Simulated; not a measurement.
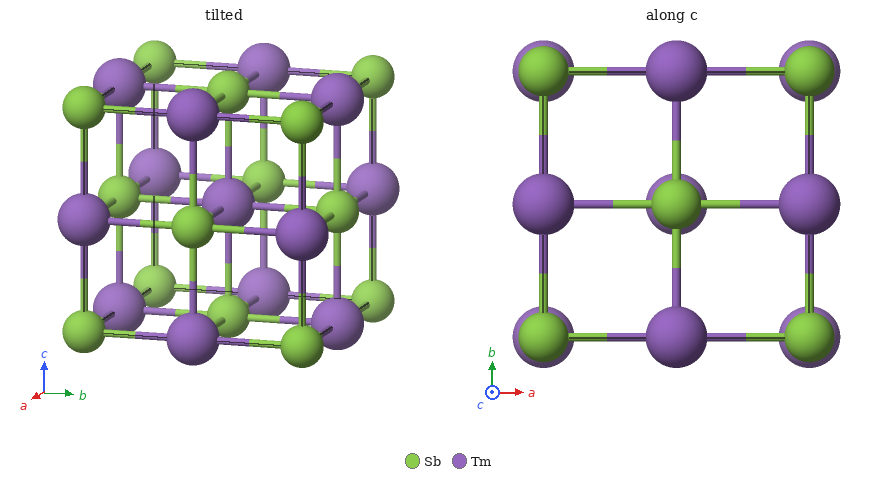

Shown here is a ball-and-stick view of the crystal, taken slightly off an axis and along the c axis. The lines enclose the conventional unit cell; boundary atoms appear with their images. Cell: a = 6.154 Å, b = 6.154 Å, c = 6.154 Å, α = 90.00°, β = 90.00°, γ = 90.00°.

What is this?

The structure is one of TmSb. The atoms follow space group Fm-3m (No. 225); the Bravais lattice is face-centred cubic. This arrangement goes by the name rock salt (NaCl type). Content of the cell: 4 Tm, 4 Sb (Z = 4). Around each Sb lie six Tm in an octahedral arrangement at about 3.1 Å. Each Tm atom is coordinated by six Sb in an octahedral arrangement at about 3.1 Å. The bonds build a three-dimensional framework.

The picture shows a structure as deposited in the Crystallography Open Database, scaled to 102.4 % of the listed volume; the geometry isn't optimised. A calculation with the program used it as input.

The run behind this (4 atoms in its input) took 4.3 min on one thread (processor not recorded). The program was a development build.
